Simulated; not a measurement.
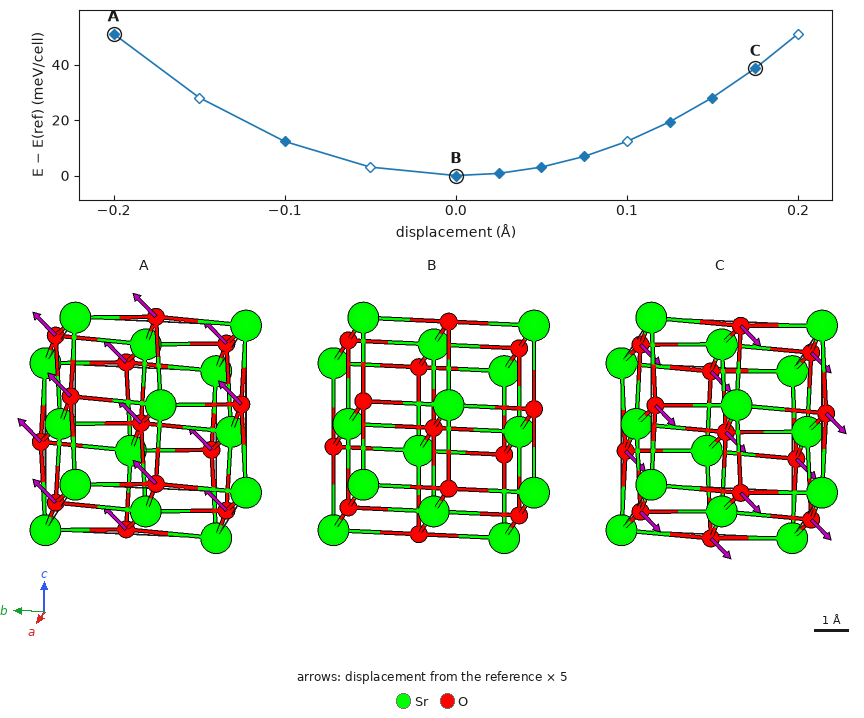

A scan of solid SrO (Fm-3m): the whole O sublattice is shifted rigidly, towards the nearest copy of atom 2 (O) at 3.634 Å, all else fixed. The lettered frames are marked on the plot. Hollow markers are points alike by symmetry, not computed again. A ball-and-stick model of the conventional cell (4 times the calculation's cell), seen from a free direction. Purple arrows: displacements from the reference. Lengths and directions refer to the drawn axes.

The calculation used an electronic-structure code, DFT r2SCAN, scalar-relativistic, plane waves, PAW. Set-up: plane-wave cutoff 500 eV; k-point mesh 8 × 8 × 8; occupations gaussian; smearing width 0.05 eV; no spin polarisation. Energies (free energies at the smearing named) are counted from the cell as listed in its source, which wasn't relaxed.

Q: Describe the profile.

A: The lowest computed point lies at the displacement 0.00 Å (0.0 meV/cell). The end points stand at 51.1 meV/cell (−0.20 Å) and 51.1 meV/cell (0.20 Å). A fit over the points gives a curvature at zero of about 2.4 eV/Å² per cell. The well is symmetric. At the highest point the shortest interatomic distance is 2.43 Å, against 2.57 Å in the reference. The distortion takes the space group from Fm-3m to Imm2.

Timing: 8 of the runs behind this (r2SCAN single point; inputs of 2 atoms) took 2 to 7.9 s of wall time each (median 7.6 s), on one thread of Arm Neoverse V2. Launch command: `dft run input.yaml --threads 1 --pin off --max-ram 2560MiB --backend cpu --events-out ev --progress --plain --runs-dir out`. The hosts were shared, so the times are rough. The program was a development build.
